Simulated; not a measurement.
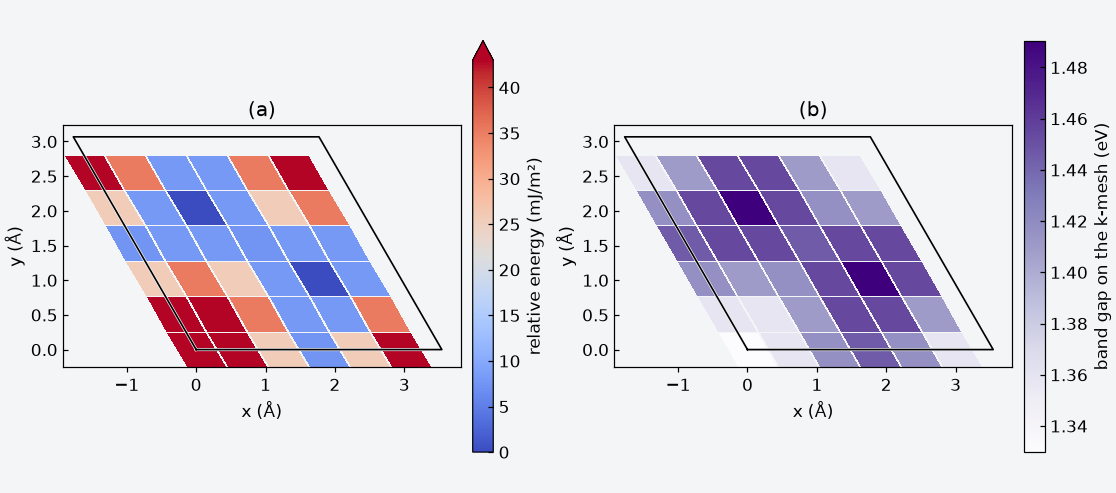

A bilayer of two PtS₂ sheets (1T type), the upper one turned by 180 degrees about the normal (6 atoms in the cell). The upper layer of a bilayer is slid over the lower one; relaxed at each slide: nothing; the origin of the map has S4 above S3; the distance between the facing planes is held at 3.44 Å. Places are given modulo a cell vector. The map is drawn in real space over the plane of the slide. The scan uses a 6 × 6 grid; 7 points were computed and 29 follow by symmetry. Energies: mJ/m², counted from the lowest grid point. At a held distance the lowest stacking need not be the one that binds best once the distance relaxes. The calculation used DFT PBE+D3(BJ), scalar-relativistic, plane waves, PAW. Settings: cutoff 420 eV, k-mesh 9×9×1, gaussian smearing 0.05 eV, no spin polarisation.

Panel (a) is the energy and panel (b) the computed band gap on the k-mesh on the same grid.

In the figure: one coloured cell a grid point, the outline of one cell of the plane, one colour for all values above the top of the scale.

> How does the band gap on the k-mesh vary over the map, and what is it at the lowest grid point?

It runs from 1.33 eV at (0/6, 0/6) of the cell vectors to 1.49 eV at (2/6, 4/6) of the cell vectors. At the lowest grid point, (2/6, 4/6) of the cell vectors, it is 1.49 eV.

PAW datasets: the set soft_1.

Run time: the run behind this (6 atoms in its input) took 6.2 min (wall time) on one thread of Arm Neoverse N1. Launch command: `dft run input.yaml --threads 1 --pin off --max-ram 3072MiB --backend cpu --events-out ev --progress --plain --runs-dir out`. The host was shared, so the time is rough. The program was a development build.
